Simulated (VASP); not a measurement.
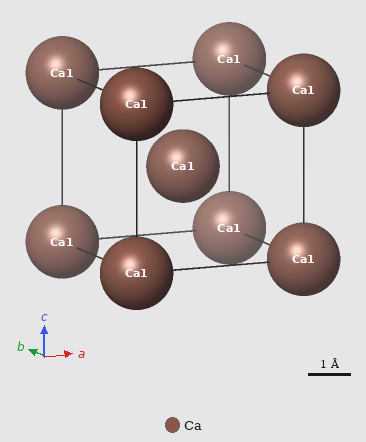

The input geometry of the first run (spheres-only view of the cell 2 times as large as that of the calculation, set on its symmetry axes, seen slightly off an axis; atoms are numbered from 1 in the order of the input). An atom can appear more than once, as a periodic image.

## From Ca to Mg

System: Ca (I4/mmm, 1 atom in the cell).
Method of the first run: Kohn-Sham DFT of a periodic cell, PBE, VASP PAW PBE potentials, recommended, no spin polarisation (VASP 6.6.1).
System of the second run: Mg (C2/m, 1 atom in the cell).

On the first run: The structure derives from a Materials Project entry. On the second run: The structure derives from a Materials Project entry. It belongs to a series of runs on one base structure; here: a random strain and shift of atoms, as far as a chosen symmetry allows. 

INCAR, the first run:
```
PREC = Accurate
ENCUT = 520
EDIFF = 1E-6
ISMEAR = 0
SIGMA = 0.1
LREAL = F
LASPH = T
NELM = 100
ALGO = Normal
ISIF = 2
LWAVE = F
LCHARG = T
GGA = PE
LELF = T
LVHAR = T
NBANDS = 11
```

KPOINTS, the first run:
```
regular mesh
0
Gamma
  14 14 14
```

POSCAR, the first run:
```
Ca
1.0
   -2.1807361690      2.1807361690      2.0526319108
    2.1807361690     -2.1807361690      2.0526319108
    2.1807361690      2.1807361690     -2.0526319108
Ca
1
Direct
    0.0000000000      0.0000000000      0.0000000000
```

Command:
```bash
cat potpaw_PBE.64/Ca_sv/POTCAR > POTCAR
mpirun -np 1 vasp_std > vasp.out
```

Hardware: 1 thread of Intel Xeon @ 2.50GHz (Skylake/Cascade Lake), 64 GiB of memory available, shared host.

OSZICAR and lines of OUTCAR (the first run):
```
N       E                     dE             d eps       ncg     rms          rms(c)
DAV:   1     0.679841361856E+02    0.67984E+02   -0.50197E+03  5368   0.826E+02
DAV:   2    -0.381545724595E+00   -0.68366E+02   -0.67716E+02  5914   0.213E+02
DAV:   3    -0.185767213733E+01   -0.14761E+01   -0.14613E+01  7802   0.308E+01
DAV:   4    -0.191732530656E+01   -0.59653E-01   -0.59477E-01  7117   0.492E+00
DAV:   5    -0.191846256877E+01   -0.11373E-02   -0.11371E-02  7453   0.557E-01    0.213E+00
DAV:   6    -0.190705226819E+01    0.11410E-01   -0.12750E-02  6641   0.121E+00    0.130E+00
DAV:   7    -0.190420993410E+01    0.28423E-02   -0.18384E-02  6463   0.153E+00    0.102E-01
DAV:   8    -0.190376252334E+01    0.44741E-03   -0.19867E-03  6248   0.441E-01    0.193E-02
DAV:   9    -0.190378128719E+01   -0.18764E-04   -0.78633E-05  6918   0.757E-02    0.614E-03
DAV:  10    -0.190378415037E+01   -0.28632E-05   -0.75658E-06  8056   0.223E-02    0.983E-04
DAV:  11    -0.190378333443E+01    0.81594E-06   -0.21014E-07  3872   0.513E-03
   1 F= -.19037833E+01 E0= -.19004734E+01  d E =-.661985E-02
[... from OUTCAR:]
  free energy    TOTEN  =        -1.90378333 eV
  energy without entropy =       -1.89716349  energy(sigma->0) =       -1.90047341
 E-fermi :   2.3320     XC(G=0):  -7.9772     alpha+bet : -7.6620
  free  energy   TOTEN  =        -1.9037833344 eV
  energy  without entropy=       -1.8971634879  energy(sigma->0) =       -1.90047341
```

The input of the second run differs as follows (lines with − go, lines with + come):
```diff
+LASPH = True
+LCHARG = False
+LREAL = False
+LWAVE = False
+NBANDS = 7
-LREAL = F
-LASPH = T
-LWAVE = F
-LCHARG = T
-LELF = T
-LVHAR = T
-NBANDS = 11
-regular mesh
+k-points
-  14 14 14
+  16 16 14
-Ca
+Mg
-   -2.1807361690      2.1807361690      2.0526319108
-    2.1807361690     -2.1807361690      2.0526319108
-    2.1807361690      2.1807361690     -2.0526319108
-Ca
+   -1.8309935054      1.8198758508      1.6362097486
+    1.8198758508     -1.8309935054      1.6362097486
+    1.7942736728      1.7942736728     -1.6483640132
+Mg
```

What does this change do to the results?

The total energies belong to different systems, so their difference says nothing on which is more stable or more accurate. The pressure goes from 1.43 to 2.89 GPa. The volume per atom goes from 39.05 to 21.37 Å³. The SCF takes 9 iterations against 11. The irreducible k-points go from 244 to 962. The plane waves at Γ go from 1088.0 to 589.0.

OSZICAR and lines of OUTCAR (the second run):
```
N       E                     dE             d eps       ncg     rms          rms(c)
DAV:   1    -0.800369960365E+00   -0.80037E+00   -0.79767E+02 14714   0.194E+02
DAV:   2    -0.146952083485E+01   -0.66915E+00   -0.65052E+00 17885   0.113E+01
DAV:   3    -0.147191657914E+01   -0.23957E-02   -0.23934E-02 17108   0.755E-01
DAV:   4    -0.147192040722E+01   -0.38281E-05   -0.38279E-05 18900   0.230E-02
DAV:   5    -0.147192041739E+01   -0.10168E-07   -0.10059E-07 17150   0.825E-04    0.672E-01
DAV:   6    -0.146774411493E+01    0.41763E-02   -0.23489E-04 14665   0.110E-01    0.429E-01
DAV:   7    -0.146340980843E+01    0.43343E-02   -0.10461E-03 13853   0.193E-01    0.237E-02
DAV:   8    -0.146341490438E+01   -0.50960E-05   -0.78692E-06 20314   0.166E-02    0.523E-03
DAV:   9    -0.146341460183E+01    0.30255E-06   -0.62378E-07 14588   0.334E-03
   1 F= -.14634146E+01 E0= -.14622924E+01  d E =-.224445E-02
[... from OUTCAR:]
  free energy    TOTEN  =        -1.46341460 eV
  energy without entropy =       -1.46117015  energy(sigma->0) =       -1.46229238
 E-fermi :   3.0619     XC(G=0):  -8.7176     alpha+bet : -8.0013
  free  energy   TOTEN  =        -1.4634146018 eV
  energy  without entropy=       -1.4611701493  energy(sigma->0) =       -1.46229238
```

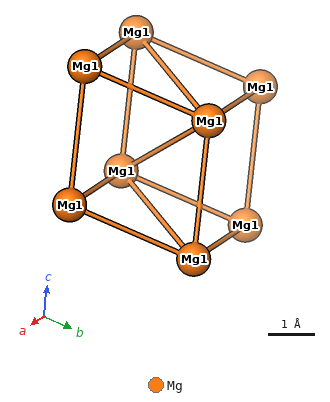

The input structure of the second run (ball-and-stick view of the reduced cell, seen slightly off an axis; atoms are numbered from 1 in the order of the input). An atom can appear more than once, as a periodic image.

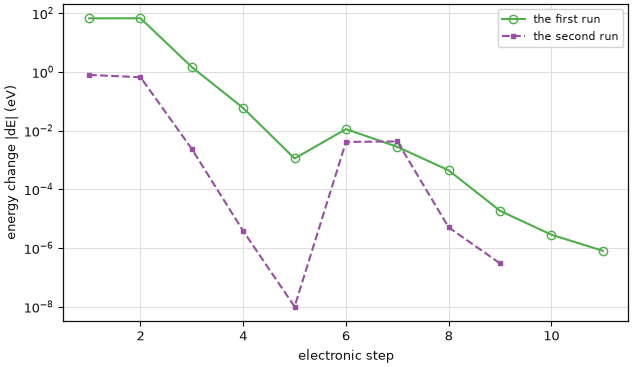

Convergence of the two runs: energy change |dE| against the electronic step. The first run takes 11 steps in all, and the second run takes 9.

The two runs side by side:

```tsv
quantity	the first run	the second run
outcome	converged	converged
free energy per atom (eV)	−1.9038	−1.4634
energy per atom, smearing taken to zero (eV)	−1.9005	−1.4623
gap on the mesh (eV)	0.00	0.00
pressure (GPa)	1.43	2.89
volume per atom (Å³)	39.05	21.37
largest force (eV/Å)	0.000	0.000
SCF iterations	11	9
irreducible k-points	244	962
plane waves at Γ	1088	589
```

Time and hardware: of two timed runs behind this (PBE single point), the shorter needed 53 s of wall time and the longer 72 s, on one MPI rank of Intel Xeon Platinum 8259CL (Skylake/Cascade Lake). The machines were shared with other jobs.
